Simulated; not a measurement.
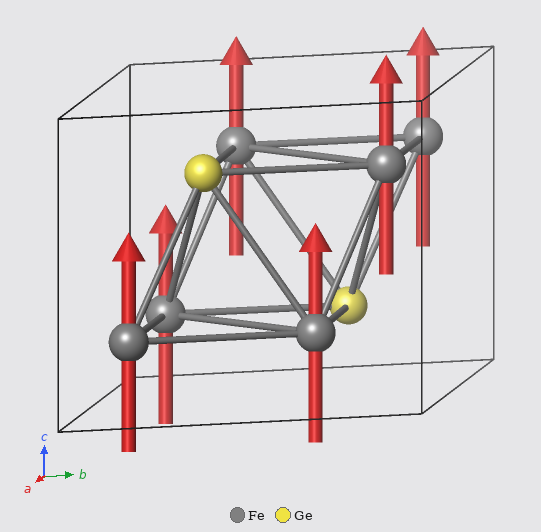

Structure drawing (ball-and-stick), viewed slightly off an axis. The edges of the simulation cell are marked. Arrows are the site magnetic moments above 0.25 μB; longer means larger, and red and blue are up and down (without spin-orbit coupling the axis itself is arbitrary).

This is the state reached for Fe3Ge. All computed values are from DFT PBE, scalar-relativistic, plane waves, PAW. Settings: 420 eV cutoff, a 12×12×10 sampling of the Brillouin zone, Gaussian smearing of 0.1 eV, collinear spins.

### What do the arrows say about the order?

Ferromagnetic (within this cell). Site moments: 6 Fe +2.2 μB. The net spin moment of the whole cell is 12.8 μB, including what lies between the atoms and on sites without an arrow.

Starting structure: a structure as deposited in the Crystallography Open Database. A relaxation with DFT PBE, scalar-relativistic, plane waves, PAW gave the geometry drawn.

Cost: the PBE cell relaxation behind this (8 atoms in its input) took 11 min on one thread of Intel Xeon Platinum 8375C (Ice Lake), with a peak memory of 1.5 GiB. The host was shared, and the program was a development build.
